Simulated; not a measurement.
NiSbS

```xyz
12
Lattice="5.8667 0.0000 0.0000 0.0000 5.8667 0.0000 0.0000 0.0000 5.8667" Properties=species:S:1:pos:R:3 pbc="T T T"
Ni    5.7259    5.7259    5.7259
Ni    3.0741    0.1408    2.7925
Ni    2.7925    3.0741    0.1408
Ni    0.1408    2.7925    3.0741
Sb    2.2000    0.7333    5.1333
Sb    0.7333    5.1333    2.2000
Sb    5.1333    2.2000    0.7333
Sb    3.6667    3.6667    3.6667
S     2.2880    2.2880    2.2880
S     0.6453    3.5787    5.2213
S     5.2213    0.6453    3.5787
S     3.5787    5.2213    0.6453
```

Space group P2₁3; not relaxed (largest force 1.3 eV/Å); computed pressure about 6 GPa in this cell; computed without spin polarisation.

These are results of DFT, PAW plane waves, r2SCAN, not measurements.

In a PAW calculation such maps are meaningful between the atoms, not at the nuclei.

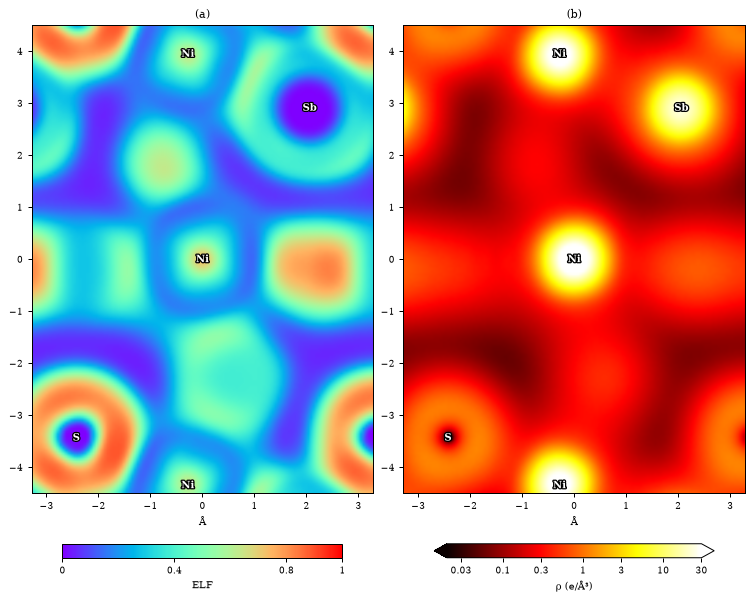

Figure 1. (a) ELF; (b) valence charge density (pseudo) on the (101) plane of the conventional cell.

Q: Read the bonding off the picture.

A: The plane passes through Ni, Sb and S nuclei. Atoms just off the plane (S, 0.9 Å away) can leave unmarked features too. Ni–S (2.34 Å): ρ at the midpoint is about 0.51 e/Å³; the ELF peaks at about 0.90 in the valence shell of S, 0.8 Å from its nucleus, and is about 0.50 at the midpoint. Ni–Sb (2.57 Å): ρ is about 0.43 e/Å³ halfway; the ELF reaches about 0.55 near the midpoint. Between the atoms the lowest density in this plane is 0.06 e/Å³. The features right at Ni lie inside the PAW spheres, where the map follows smoothed inner orbitals and isn't to be read closely.

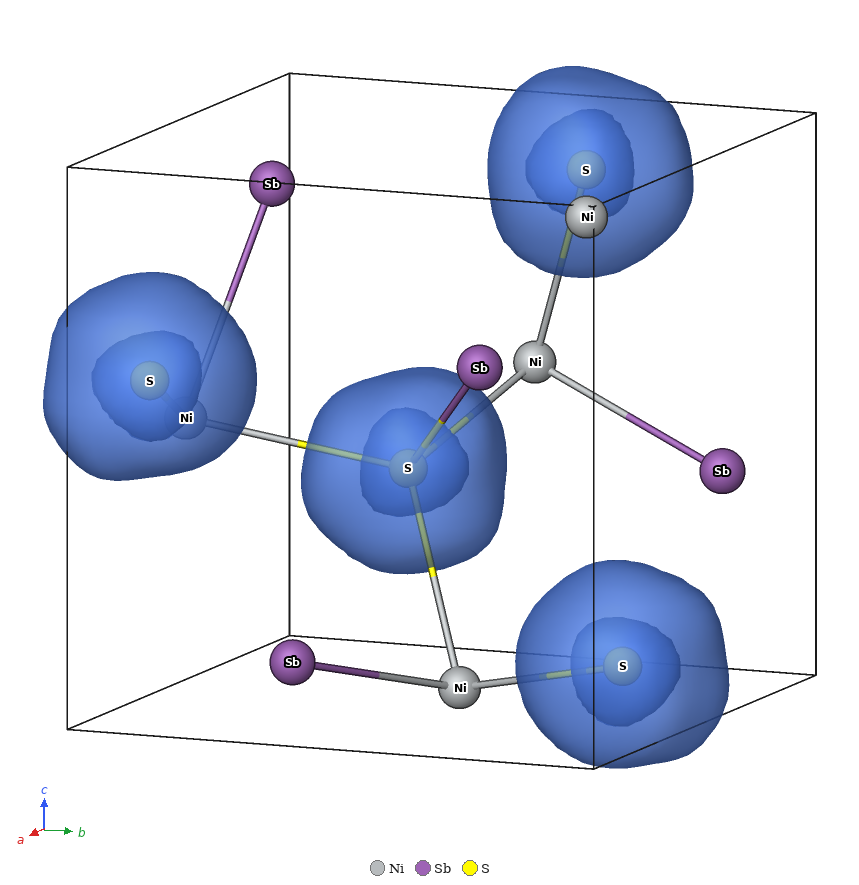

Figure 2. Isosurface of the electron localisation function at 0.7 (blue), seen slightly off an axis. Core shells and regions of very low density are left out. Sticks mark near contacts.

Q: What do the ELF domains correspond to?

A: At this value the surface marks out four regions on S in which the atom's valence shell and bonds are merged, counted in one cell of 12 atoms. Regions shared between cells count once.


 Sb–S (2.39 Å): the ELF peaks at about 0.85 in the valence shell of S, 0.8 Å from its nucleus, and is about 0.60 at the midpoint.

Q: How much charge does the calculation move between the atoms?

A: Electrons move from Sb towards S. Bader charges: Ni +0.17, Sb +0.65 and S −0.82 e.

Q: Does the calculation give a band gap?

A: It has no gap at the Fermi level in this calculation; for some compounds with open d or f shells that is a failure of the functional, or of the magnetic order tried, and not a property.

Run time: the run behind this (12 atoms in its input) took 3.5 min of wall time on one thread (processor not recorded). Command: `dft run input.yaml --threads 1 --pin off --max-ram 2560MiB --backend cpu --events-out ev --progress --plain --runs-dir out`. The program was a development build.
